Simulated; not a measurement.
# Energy of CdSe along a shift of atoms along one path

System: CdSe (4 atoms in the cell).
Method: DFT r2SCAN, scalar-relativistic, plane waves, PAW, no spin polarisation.

The 7 runs differ only in the geometry, by a shift of atoms along one path in a fixed cell. The shift s is measured from run 4: Se4 moves along the Cartesian direction (0.71, −0.71, 0.00), and Se3 with it in fixed proportion. The structure derives from an entry of the Crystallography Open Database.

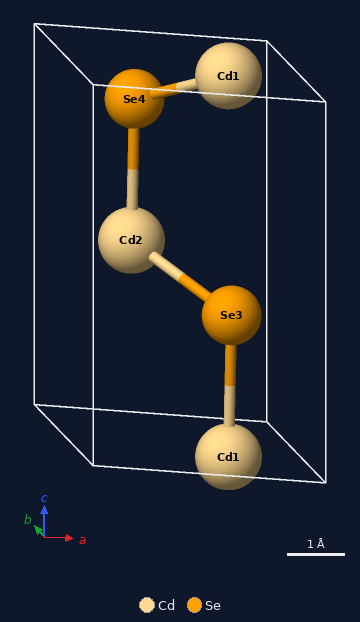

Figure 1. The structure of run 4 (ball-and-stick view of the cell of the calculation, seen at an oblique angle; atoms are numbered from 1 in the order of the input). An atom can appear more than once, as a periodic image.

**Input of run 4**
```yaml
crystal:
  lattice:
    - [4.2984999142, 0.0, 0.0]
    - [-2.1492499571, 3.7226101239, 0.0]
    - [0.0, 0.0, 7.0152]
  atoms:
    - { symbol: Cd, position: [0.6666666667, 0.3333333333, 0.0] }
    - { symbol: Cd, position: [0.3333333333, 0.6666666667, 0.5] }
    - { symbol: Se, position: [0.6744883675, 0.3119640494, 0.375] }
    - { symbol: Se, position: [0.3411550341, 0.6452973827, 0.875] }
basis:
  ecutwfc: 500
kpoints:
  mp_grid: { grid: [6, 6, 4] }
hamiltonian:
  xc: r2scan
scf:
  occupations: { method: gaussian, width: 0.05 }
output:
  forces: true
  stress: true
  eigenvalues: true
```

Command:
```bash
dft run input.yaml --threads 1 --pin off --max-ram 2560MiB --backend cpu --events-out ev --progress --plain --runs-dir out
```

Run 5 differs from it as follows:
```diff
-    - { symbol: Se, position: [0.6744883675, 0.3119640494, 0.375] }
-    - { symbol: Se, position: [0.3411550341, 0.6452973827, 0.875] }
+    - { symbol: Se, position: [0.6797028347, 0.29771786, 0.375] }
+    - { symbol: Se, position: [0.3463695013, 0.6310511934, 0.875] }
```

**Results, with one run withheld**

| run | shift s of Se4 (Å) | free energy per atom, from the lowest run given (meV) | pressure (GPa) | gap on the mesh (eV) | force along the path (eV/Å) |
| --- | --- | --- | --- | --- | --- |
| 1 | −0.4125 | 114.20 | 3.49 | 1.18 | 3.435 |
| 2 | −0.2625 | 21.80 | 2.02 | 1.16 | 1.569 |
| 3 | −0.0375 | 0.00 | 1.66 | 1.16 | −0.766 |
| 4 | 0.0000 | 9.02 | 1.81 | 1.16 | −1.161 |
| 5 | 0.0750 | ? | ? | ? | ? |
| 6 | 0.1125 | 59.29 | 2.62 | 1.17 | −2.445 |
| 7 | 0.1500 | 84.43 | 3.02 | 1.17 | −2.923 |

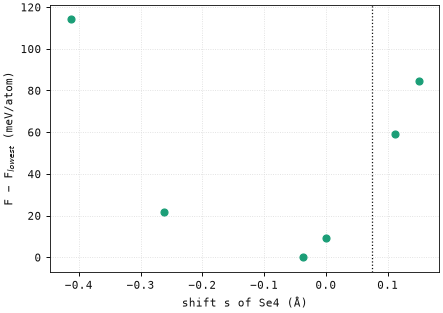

Figure 2. Free energy per atom of the runs given; the dotted line marks run 5.

Estimate the energy of run 5 from the others.

A cubic polynomial in the coordinate, fitted to the 6 runs given, misses them by at most 0.55 meV per atom. With x = s + 0.0750, it reads F = −6.1405 + 103.78 x + 1337.6 x² − 76.992 x³ (meV per atom). At run 5 it gives 39.26 meV per atom, and the run itself gives 38.49. The slope of the fit gives a force −dF/ds of −1.999 eV/Å along the path (summed over the atoms that move), and the printed forces give −1.995 eV/Å. The fit has its minimum at s = −0.1137 Å. The fit misses that run by 0.77 meV per atom.

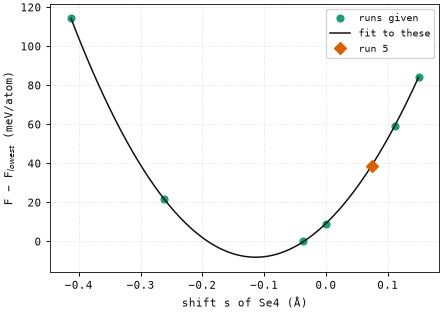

Figure 3. The fit and the withheld run.

**Output, shortened to warnings, some set-up lines, iterations and results (run 5)**
```
Basis set: ecut = 500 eV, 2851 PW (Γ), exchange–correlation on 128×128×216 points (64 copies of the dense FFT grid, shifted against one another)
Symmetry: 1 space group operations
k-points: 76 of 144 (time reversal used)
Initial density: superposition of atomic densities (neutral atoms: chi_scale 0, normalization atom), corrected by the library's trained network
[...]
SCF iter   1: F=—  HF=-27495.453852 eV  |F-HF|=—  |Δ(HF+E_count)|=         —  Δρ=5.28e-3  dr2=1.97e-2  dr2_τ=3.15e-2  ethr=1.77e-3  ⟨swp⟩=6.4  Hψ=12307  notcnv=0  defer=40
SCF iter   2: F=—  HF=-27495.470707 eV  |F-HF|=—  |Δ(HF+E_count)|=   1.69e-2  Δρ=2.92e-3  dr2=5.07e-3  dr2_τ=9.64e-4  ethr=2.74e-5  ⟨swp⟩=2.0  Hψ=6451  notcnv=0  defer=237
SCF iter   3: F=—  HF=-27495.472644 eV  |F-HF|=—  |Δ(HF+E_count)|=   1.94e-3  Δρ=9.21e-4  dr2=7.38e-4  dr2_τ=5.90e-5  ethr=7.04e-6  ⟨swp⟩=2.4  Hψ=4531  notcnv=0  defer=161
SCF iter   4: F=—  HF=-27495.472938 eV  |F-HF|=—  |Δ(HF+E_count)|=   2.93e-4  Δρ=1.86e-4  dr2=3.63e-5  dr2_τ=2.40e-6  ethr=1.03e-6  ⟨swp⟩=2.5  Hψ=5177  notcnv=0  defer=161
SCF iter   5: F=—  HF=-27495.472994 eV  |F-HF|=—  |Δ(HF+E_count)|=   5.59e-5  Δρ=6.47e-5  dr2=6.36e-6  dr2_τ=1.57e-7  ethr=5.04e-8  ⟨swp⟩=2.7  Hψ=5627  notcnv=0  defer=161
SCF iter   6: F=—  HF=-27495.472996 eV  |F-HF|=—  |Δ(HF+E_count)|=   2.80e-6  Δρ=1.71e-5  dr2=2.97e-7  dr2_τ=9.73e-9  ethr=8.83e-9  ⟨swp⟩=2.0  Hψ=4475  notcnv=0  defer=161
SCF iter   7: F=-27495.472997 eV  HF=-27495.472997 eV  |F-HF|=1.30e-8  |Δ(HF+E_count)|=   1.76e-7  Δρ=4.01e-6  dr2=1.92e-8  dr2_τ=9.39e-10  ethr=1.39e-10  ⟨swp⟩=8.7  Hψ=13883 …
SCF 1 converged in 7 iterations: F = -27495.472997 eV  dr2 = 1.92e-8
SCF converged after 7 iterations
Free energy (F): -27495.472997 eV
Harris-Foulkes:  -27495.472997 eV  (|F-HF|=1.30e-8)
Internal energy: -27495.472997 eV  (E = F + TS)
E sigma→0 (E₀):  -27495.472997 eV
Fermi energy:    7.829455 eV
--- Per-component energies (eV) ---
  E_band       = -1855.104186
  E_kinetic    = 1250.145344
  E_local      = -12794.062147  (includes V_loc(G=0)·N_el)
  E_nonlocal   = -1121.718241
  E_hartree    = 6089.180409
  E_xc         = -534.069868
  E_vxc        = -704.455226  (∫ρ·V_xc dr)
  E_paw        = -12062.320204  (= ΣΔE_a)
  E_vpaw       = -708.476905  (= ΣTr[D̂ρ^β])
  E_aug_tail   = -0.000401  (compensation charges beyond the density's cutoff)
  E_vtau       = 45.093281  (kinetic-family band-sum trace: ∫τ·v_τ [+ j·A + Jᵃ·Aᵃ] dr)
  E_ewald      = -8317.968807
  E_core_change = -4.659082  (= ΣΔE_core)
  E_smearing   = -0.000000  (= −TS)
  E_closure    = -0.000000  (closes the sum)
  Σ components = -27495.472997   (vs F -27495.472997, Δ=0.00e0)
--- Forces (eV/Å), atoms counted from 1 ---
  atom   1  Cd     0.96901831    -0.70670520     0.18793129
  atom   2  Cd     0.44257028    -0.70343290     0.14252907
  atom   3  Se    -0.42382227     0.70364692    -0.14544597
  atom   4  Se    -0.98776361     0.70649007    -0.18504371
  max |Σ_I F_I| component: 2.93e-5 eV/Å
--- Stress (GPa, compression-positive) ---
        2.562091      -0.477998       1.661239
       -0.477998       2.527788      -1.659353
        1.661239      -1.659353       1.772691
  P = ⅓ Tr σ = 2.2875 GPa (22.875 kbar)
```

Timing: 7 timed runs behind this (r2SCAN single point; inputs of 4 atoms) took 82 to 96 s of wall time each (median 85 s), on one thread of Intel Xeon Platinum 8259CL (Skylake/Cascade Lake). The hosts were shared with other jobs. The program was a development build.
